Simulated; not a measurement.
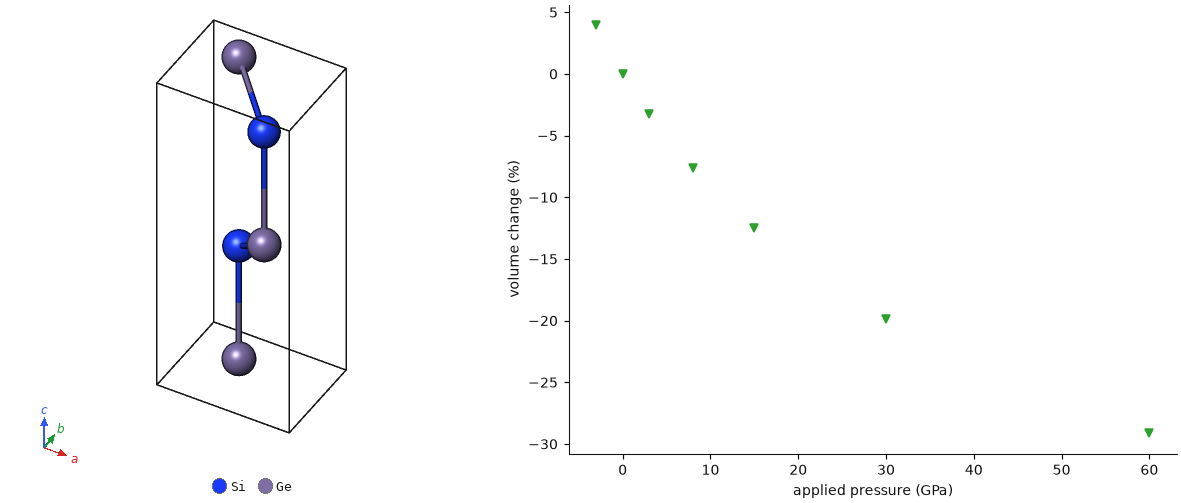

Plotted: volume change against applied pressure for SiGe, space group P6_3mc (No. 186). The conventional cell is drawn beside the plot.

Structure:
```xyz
4
Lattice="3.9044 0.0000 0.0000 -1.9522 3.3813 0.0000 0.0000 0.0000 6.4537" Properties=species:S:1:pos:R:3 pbc="T T T"
Si    1.9522    1.1271    5.6438
Si    0.0000    2.2542    2.4169
Ge    1.9522    1.1271    3.2301
Ge    0.0000    2.2542    0.0032
```

Computed with an electronic-structure code: volume, enthalpy and cell of a crystal along a series of hydrostatic pressures at zero temperature, keeping its symmetry; changes are against the given cell; the k mesh follows the cell and the gap; plane waves with PAW datasets, Γ-centred k mesh; energies extrapolated to zero smearing. Level: r2SCAN, no spin polarisation.

| setting | value |
| --- | --- |
| wave cutoff | 500 eV |
| occupations | Gaussian |
| k mesh at zero pressure | 12×12×4 |
| smearing width at zero pressure | 0.02 eV |

From this curve and the settings, what does the calculation give for the change of a, change of c and enthalpy change at the same points?

The change of a falls from 1.30 % at applied pressure −3 GPa to −11.34 % at 60 GPa. The change of c falls from 1.33 % at applied pressure −3 GPa to −9.83 % at 60 GPa. The enthalpy change rises from −0.41 eV/atom at applied pressure −3 GPa to 6.52 eV/atom at 60 GPa.

| applied pressure (GPa) | change of a (%) | change of c (%) | enthalpy change (eV/atom) |
| --- | --- | --- | --- |
| −3 | 1.30 | 1.33 | −0.41 |
| 0 | 0.00 | 0.00 | 0.00 |
| 3 | −1.11 | −1.08 | 0.39 |
| 8 | −2.67 | −2.52 | 1.02 |
| 15 | −4.44 | −4.13 | 1.86 |
| 30 | −7.31 | −6.69 | 3.52 |
| 60 | −11.34 | −9.83 | 6.52 |

Keep in mind: a crossing between the sampled k points may be missed; narrow smearing for a metal.

Time and hardware: 7 timed runs behind this (inputs of 4 atoms) took 2.1 to 3.6 min of wall time each (median 2.4 min), on one thread of Intel Xeon at 2.5 GHz (Skylake/Cascade Lake). Among them: r2SCAN cell relaxation, 2.7 min. Launch command: `dft run input.yaml --threads 1 --pin off --max-ram 2560MiB --backend cpu --events-out ev --progress --plain --runs-dir out`. The hosts were shared with other jobs. The program was a development build.
